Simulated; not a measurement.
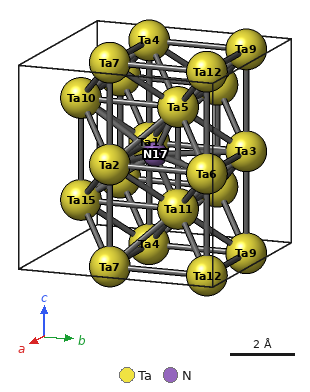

Starting structure of a defect cell of composition Ta₁₆N. The picture is a ball-and-stick view of the cell of the calculation (origin shifted), seen slightly off an axis.

Case: N interstitial, charge +0, atoms relaxed.

These are results of DFT PBE, scalar-relativistic, plane waves, PAW, not measurements.

The input:
```yaml
crystal:
  lattice:
    - [6.6381247818, 0.0, 0.0]
    - [0.0, 6.6381247818, 0.0]
    - [0.0, 0.0, 6.6381247818]
  atoms:
    - { symbol: Ta, position: [0.0, 0.0, 0.0] }
    - { symbol: Ta, position: [0.5, 0.0, 0.0] }
    - { symbol: Ta, position: [0.0, 0.5, 0.0] }
    - { symbol: Ta, position: [0.0, 0.0, 0.5] }
    - { symbol: Ta, position: [0.25, 0.25, 0.25] }
    - { symbol: Ta, position: [0.5, 0.5, 0.0] }
    - { symbol: Ta, position: [0.5, 0.0, 0.5] }
    - { symbol: Ta, position: [0.75, 0.25, 0.25] }
    - { symbol: Ta, position: [0.0, 0.5, 0.5] }
    - { symbol: Ta, position: [0.25, 0.75, 0.25] }
    - { symbol: Ta, position: [0.25, 0.25, 0.75] }
    - { symbol: Ta, position: [0.5, 0.5, 0.5] }
    - { symbol: Ta, position: [0.75, 0.75, 0.25] }
    - { symbol: Ta, position: [0.75, 0.25, 0.75] }
    - { symbol: Ta, position: [0.25, 0.75, 0.75] }
    - { symbol: Ta, position: [0.75, 0.75, 0.75] }
    - { symbol: "N", position: [0.231384659, 0.1236869758, 0.0039897621] }
basis:
  ecutwfc: 420
  xc_grid: 2
kpoints:
  mp_grid: { grid: [4, 4, 4], shift: [0.5, 0.5, 0.5] }
hamiltonian:
  xc: pbe
scf:
  occupations: { method: gaussian, width: 0.1 }
output:
  forces: true
  stress: false
  eigenvalues: true
  write_density: true
  write_potential: true
  elf: true
  volumetric_format: npy
relax:
  adjacent_minimum: "off"
  f_tol: 0.02
  max_steps: 60
```

Launched with:
```bash
dft run input.yaml --threads 4 --pin off --max-ram 10240MiB --backend cpu --events-out ev --progress --plain --runs-dir out
```

Q: What does the optimiser find from here?

A: Over 8 accepted moves (9 points after the start) the energy falls by 3.066 eV per cell of the calculation. Largest force component: 8.4 eV/Å at the start, 0.0085 eV/Å at the end. 1 step only repeated the SCF at the same geometry. N17 moves most: 0.78 Å roughly along −b. By element the largest moves are N 0.78 Å, Ta 0.31 Å. The lattice vectors keep their values. Some distances before and after: Ta3–N17 2.933 → 3.714 Å, Ta15–N17 3.002 → 2.270 Å, Ta10–N17 2.972 → 2.270 Å, Ta6–N17 3.069 → 3.714 Å. Bond angles that change, for instance: Ta1–N17–Ta2 127.1° → 180.0°, Ta5–N17–Ta11 125.9° → 90.0°, Ta10–N17–Ta11 149.2° → 180.0°. Cost: 13 min on 4 threads of Intel(R) Xeon(R) Processor @ 2.50GHz (Skylake/Cascade Lake) (shared host), peak memory 1.6 GiB.

The end point in the same view:

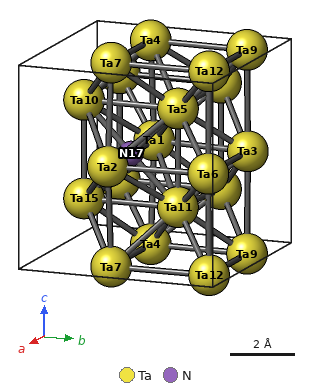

Limits of the set-up: the cell has an odd number of electrons but was run without spin polarisation; the periodic images lie only 6.6 Å apart, so the values are limited by the cell's size.
